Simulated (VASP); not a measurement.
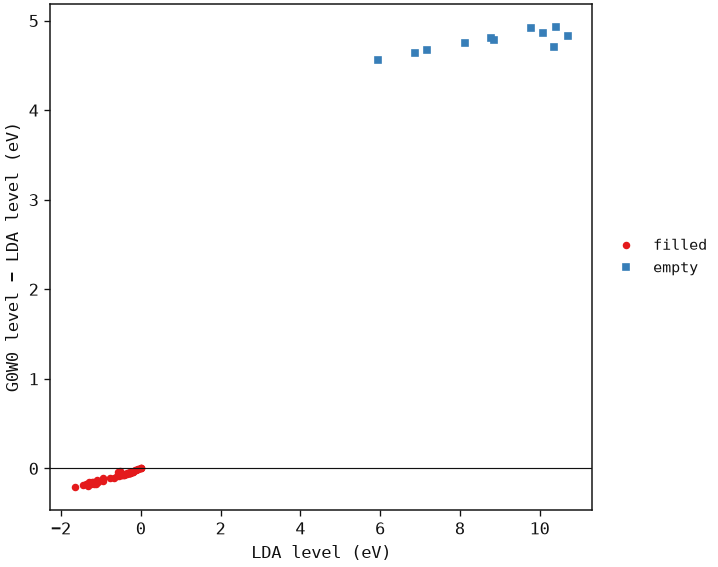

Change of each level from LDA to G0W0 against its LDA energy, both sets counted from their own valence top. Levels over 8 eV under the top or 5 eV above the conduction bottom aren't drawn.

System: rocksalt NaF, space group Fm-3m (No. 225), 2 atoms in the primitive cell; cubic a = 4.640 Å. Starting point: LDA, VASP PAW LDA potentials, release 64 (Na_sv_GW, F_GW), no spin polarisation, no spin-orbit coupling, 6×6×6 k mesh, 500 eV cutoff, Gaussian smearing of 0.01 eV (VASP 6.6.1). Many-body step: G0W0 with GW iterations 1, cutoff of the response function 200 eV, frequency points 50 and empty bands 160.

> By how much does the gap open?

Over the k points that were corrected, the smallest gap goes from 5.95 eV in LDA (direct at Γ) to 10.52 eV in G0W0 (direct at Γ), a change of +4.57 eV (+77 %).

> What are the quasiparticle weights at the band edges?

The quasiparticle weight (renormalisation factor) lies between 0.78 and 0.89 for the top filled and first empty levels.

> Is the correction a rigid shift of the empty levels?

Counted from the valence top, the lowest empty level moves by +4.57 eV at Γ, +4.71 eV at L and +4.62 eV at X; over the 16 points that were corrected the shifts run from +4.57 to +5.00 eV: a spread of 0.43 eV on a mean of 4.79 eV, so one scissor shift describes this level only roughly. At X two empty levels change order: the one that is lowest in LDA moves by +5.11 eV. At (−0.33, 0.50, 0.17) two empty levels change order: the one that is lowest in LDA moves by +5.01 eV.

| k point | LDA direct gap (eV) | G0W0 direct gap (eV) |
| --- | --- | --- |
| Γ | 5.95 | 10.52 |
| L | 10.63 | 15.38 |
| X | 13.14 | 17.83 |

Bands, screening cutoff and mesh are small and nothing is extrapolated, so the quasiparticle values aren't converged.

Time and hardware: the VASP run behind this (2 atoms in its input) took 2.1 min of wall time on 4 MPI ranks of Intel Xeon Platinum 8488C (Sapphire Rapids). Command: `mpirun -np 4 vasp_std > vasp.out`. The host was shared, so the time is rough.
